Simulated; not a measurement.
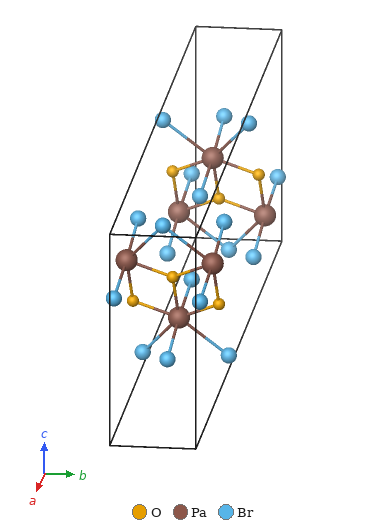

The image is a ball-and-stick drawing of a crystal, viewed along [111]. Lines trace the edges of the conventional unit cell.

Cell parameters: a = 16.84 Å, b = 3.85 Å, c = 9.29 Å, α = 90.00°, β = 113.67°, γ = 90.00°.

The composition is PaBr3O.

Question: Lattice type?

Answer: Base-centred monoclinic.

Question: Which atoms are bonded to Pa?

Answer: Four Br and three O (about 2.6 to 2.9 Å to Br, 2.1 to 2.3 Å to O).

Question: To which atoms is each O bonded?

Answer: Three Pa in a distorted trigonal planar arrangement at about 2.1 to 2.3 Å.

Question: What kind of network do the bonds form?

Answer: The bonds build PaBr3O chains along [010].

The geometry is that of a structure as deposited in the Crystallography Open Database, scaled to 98.7 % of the listed volume, without relaxation. It was the input of a calculation with the program.

At this level of theory the cell isn't at rest (compressed, at 6 GPa and force components up to 1.2 eV/Å), so its distances can differ from those at equilibrium, the more so the softer the solid.

The run behind this (10 atoms in its input) took 3.3 min on one thread (processor not recorded). The program was a development build.
